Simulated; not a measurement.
# Single-point calculation of TiO (part 3 of 3)

The same run, continued: TiO (P-62m, 6 atoms in the cell); DFT r2SCAN+U, scalar-relativistic, plane waves, PAW, Ueff = 4 eV on Ti d, spin-polarised; cutoff 500 eV, 6×6×6 k-mesh, Gaussian smearing of 0.1 eV, collinear spins. The structure derives from a Materials Project entry.

Geometry of the input (Å; fractional positions):
```
4.9891  0.0000  0.0000
-2.4945  4.3207  0.0000
0.0000  0.0000  2.8733
Ti 0.6667  0.3333  0.5000
Ti 0.3333  0.6667  0.5000
Ti 0.0000  0.0000  0.0000
O  0.6056  0.6056  0.0000
O  0.3944  0.0000  0.0000
O  0.0000  0.3944  0.0000
```

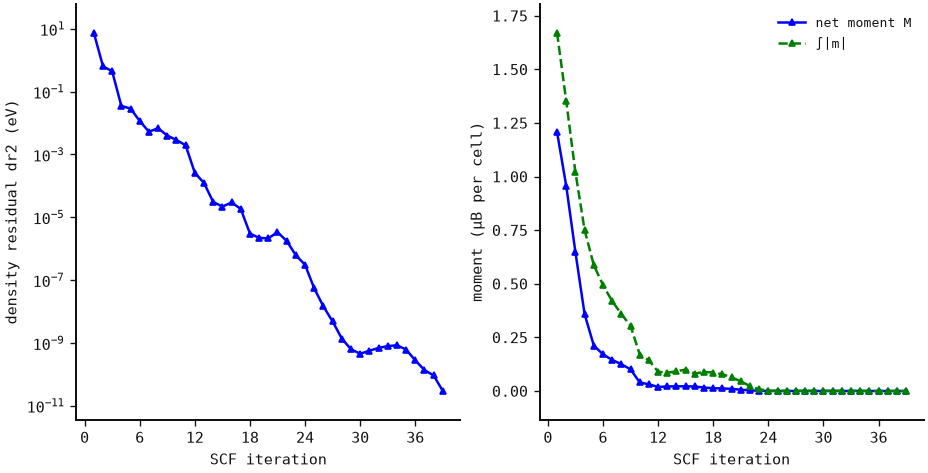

Convergence of the self-consistent field: density residual dr2 and magnetic moment against the SCF iteration. The residual falls almost steadily, with no more than small rises. The net moment goes from 1.2 to 0.0 μB per cell, and ∫|m| falls to zero.

```
this state was not tested for a lower state beside it, because the mixer in use, unlike msr1, does not test its closes by its own steps (another_mixer; see scf.mixing.algorithm and scf.lower_state_search)
SCF converged after 39 iterations
Magnetization: 0.0000 μB (27.0000 up, 27.0000 down)
Absolute magnetization: 0.0000 μB (∫|ρ↑−ρ↓|, with the PAW one-centre terms)
Spin contamination: 0.0000 ħ² per cell (⟨S²⟩ above its minimum at these occupations)
Per-site moments (μB) at R_I (Å): [(-3.464619835139715e-6, 0.8667985001749767), (-3.4646198351856513e-6, 0.8667985001749766), (7.029891281075381e-6, 0.8117585736574755), (4.93443215214355e-7, 0.8117585736574755), (4.934432152763936e-7, 0.8117585736574756), (4.934432153944215e-7, 0.8117585736574755)]
Free energy (F): -9216.584490 eV
Harris-Foulkes:  -9216.584490 eV  (|F-HF|=2.55e-11)
Internal energy: -9216.580995 eV  (E = F + TS)
E sigma→0 (E₀):  -9216.582742 eV
Entropy (-TS):   -0.003496 eV (-0.583 meV/atom)
Fermi energy:    16.427399 eV
--- Per-component energies (eV) ---
  E_band       = -413.963033
  E_kinetic    = 1358.459712
  E_local      = -3000.087134  (includes V_loc(G=0)·N_el)
  E_nonlocal   = 160.876575
  E_hartree    = 1192.541757
  E_xc         = -504.697825
  E_vxc        = -722.463245  (∫ρ·V_xc dr)
  E_hubbard    = 11.037607  (on-site DFT+U / exact-exchange correction)
  E_vhub       = 6.122754  (the Hubbard potential's part of the band-sum identity)
  E_paw        = -3649.500754  (= ΣΔE_a)
  E_vpaw       = -649.167827  (= ΣTr[D̂ρ^β])
  E_aug_tail   = 0.003331  (compensation charges beyond the density's cutoff)
  E_vtau       = 47.209402  (kinetic-family band-sum trace: ∫τ·v_τ [+ j·A + Jᵃ·Aᵃ] dr)
  E_ewald      = -4784.358070
  E_core_change = -0.856194  (= ΣΔE_core)
  E_smearing   = -0.003496  (= −TS)
  E_closure    = 0.000000  (closes the sum)
  Σ components = -9216.584490   (vs F -9216.584490, Δ=0.00e0)
--- Forces (eV/Å), atoms counted from 1 ---
  atom   1  Ti     0.00000000     0.00000000     0.00000000
  atom   2  Ti     0.00000000     0.00000000     0.00000000
  atom   3  Ti    -0.00000000    -0.00000000     0.00000000
  atom   4  O      0.06908471     0.11965823     0.00000000
  atom   5  O     -0.13816942     0.00000000     0.00000000
  atom   6  O      0.06908471    -0.11965823     0.00000000
  max |Σ_I F_I| component: 9.71e-17 eV/Å
--- Stress (GPa, compression-positive) ---
        5.062353      -0.000000       0.000000
        0.000000       5.062353       0.000000
        0.000000       0.000000       5.870408
  P = ⅓ Tr σ = 5.3317 GPa (53.317 kbar)
--- Band table (eV; the first three rows and the last of 56) ---
  k-point 0 ↑: bands = ["-44.8798", "-44.7973", "-44.6800", "-20.3314", "-20.3314", "-20.1473", "-20.1473", "-19.8823", "-19.8823", "-19.8305", "-19.7399", "-19.3834", "-7.0517", "-5.4562", "-5.4562", "6.6965", "8.3252", "8.3252", "9.4088", "9.5821", "9.5821", "10.2870", "10.2870", "10.4710", "12.4300", "15.2115", "15.9459", "15.9459", "17.3073", "17.5300", "17.5300", "17.6408", "17.6408", "18.2525", "18.9391"]
  k-point 1 ↑: bands = ["-44.8650", "-44.7853", "-44.6699", "-20.2950", "-20.2950", "-20.1245", "-20.1245", "-19.9823", "-19.8833", "-19.8833", "-19.8552", "-19.4871", "-6.7850", "-5.4799", "-5.4799", "7.1464", "8.2414", "8.2414", "9.1348", "9.2729", "9.2729", "9.6789", "10.2372", "10.2372", "13.6949", "15.6647", "15.6647", "15.8301", "17.4952", "17.6362", "17.6362", "17.7792", "17.7792", "18.7082", "18.9340"]
  k-point 2 ↑: bands = ["-44.8344", "-44.7609", "-44.6486", "-20.2753", "-20.2208", "-20.2208", "-20.0810", "-20.0763", "-20.0763", "-19.8908", "-19.8908", "-19.6903", "-6.2351", "-5.5364", "-5.5364", "7.5586", "8.0455", "8.0455", "8.0952", "8.6692", "8.6692", "10.0247", "10.3001", "10.3001", "15.0546", "15.0546", "15.6554", "17.4522", "17.8399", "17.8399", "17.9089", "17.9524", "17.9524", "18.6351", "18.6351"]
  k-point 27 ↓: bands = ["-44.7807", "-44.7807", "-44.6318", "-20.3526", "-20.3526", "-20.2389", "-20.0429", "-20.0429", "-19.9982", "-19.9982", "-19.8658", "-19.7679", "-5.7617", "-5.6174", "-5.6174", "7.6421", "7.6421", "8.1543", "8.1543", "8.2868", "8.4982", "9.4248", "10.3807", "10.3807", "14.9633", "15.1801", "15.1801", "17.5545", "17.5545", "18.1997", "18.5063", "18.5063", "18.5428", "18.5428", "18.7614"]
Occupation matrices written to [file]
--- Löwdin populations: 6 sites ---
  site symbol       q [e]    m [muB]
     0     Ti     11.0772    -0.0000
     1     Ti     11.0772    -0.0000
     2     Ti     11.2395     0.0000
     3      O      6.7573     0.0000
     4      O      6.7573     0.0000
     5      O      6.7573     0.0000
  spilling = 0.006190 (of n_electrons = 54.000000)
```

## File populations.tsv
```
# site	symbol	l	j	q_up	q_dn
# orbitals = lowdin
# n_electrons = 54.000000
# spilling = 0.006190
# projection_atom_Ti: [Ne] 3s2 3p6 3d2 4s2
# projection_atom_O: [He] 2s2 2p4
0	Ti	0_3S	-	0.959014	0.959014
0	Ti	0_4S	-	0.251180	0.251181
0	Ti	1_3P	-	2.994827	2.994827
0	Ti	2_3D	-	1.333553	1.333559
1	Ti	0_3S	-	0.959014	0.959014
1	Ti	0_4S	-	0.251180	0.251181
1	Ti	1_3P	-	2.994827	2.994827
1	Ti	2_3D	-	1.333553	1.333559
2	Ti	0_3S	-	0.964029	0.964029
2	Ti	0_4S	-	0.318729	0.318728
2	Ti	1_3P	-	2.994143	2.994143
2	Ti	2_3D	-	1.342852	1.342840
3	O	0_2S	-	0.864880	0.864880
3	O	1_2P	-	2.513773	2.513773
4	O	0_2S	-	0.864880	0.864880
4	O	1_2P	-	2.513773	2.513773
5	O	0_2S	-	0.864880	0.864880
5	O	1_2P	-	2.513773	2.513773
```

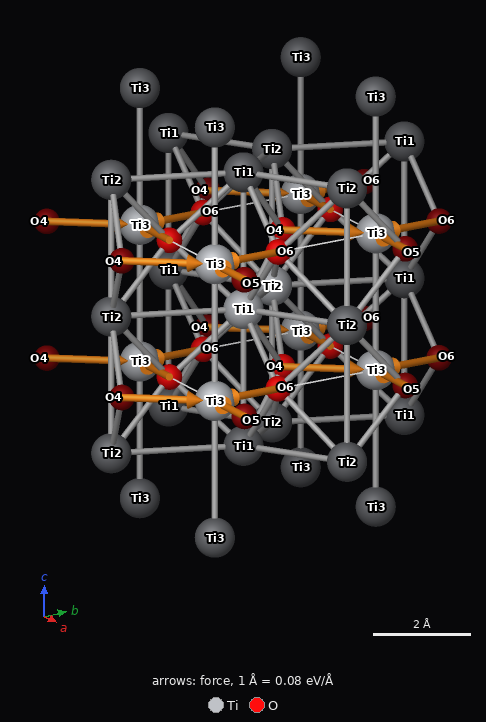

Forces on the atoms as orange arrows (ball-and-stick view of the cell of the calculation, seen slightly off an axis; neighbours outside the cell are drawn fainter; atoms are numbered from 1 in the order of the input). The largest act on all 3 O atoms (0.14 eV/Å). The geometry is not a stationary point of this energy.

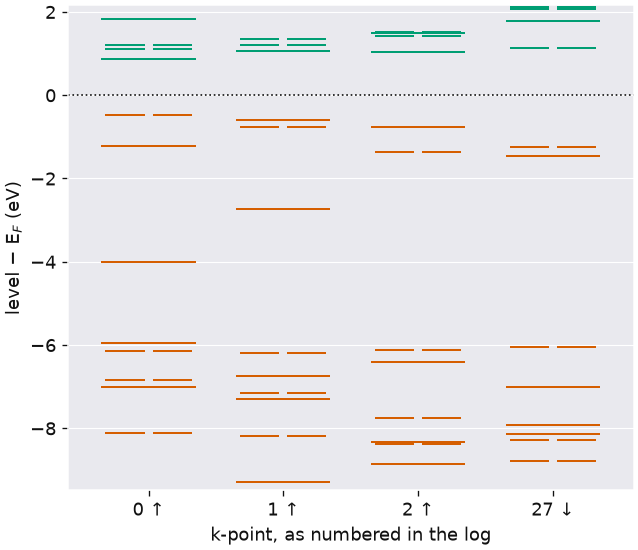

Kohn–Sham levels near the Fermi level (dotted) at the few k-points that the log prints; levels within 0.02 eV of each other stand side by side. The system is metallic on the full mesh.

## Key numbers

| quantity | value |
| --- | --- |
| outcome | converged |
| space group (tolerance 0.01 Å) | P-62m (189) |
| electrons treated | 54 |
| free energy | −9216.5845 eV |
| Fermi energy | 16.427 eV |
| gap on the k-point mesh | none (metallic) |
| net moment of the cell | 0.00 μB |
| integrated absolute moment | 0.00 μB |
| pressure | 5.33 GPa |
| largest force (length of the vector) | 0.138 eV/Å |
| hardware | 1 thread of Intel Xeon (Granite Rapids), 192 GiB of memory available, shared host |
| wall time | 56 s |
| peak memory | 0.64 GiB |

## Notes

The electronic state found may not be the lowest one. Notes on the run: starting moments were lost or changed; no lower state was ruled out. The cell is under a pressure of 5.3 GPa at this level, so it is not at its volume of zero pressure.
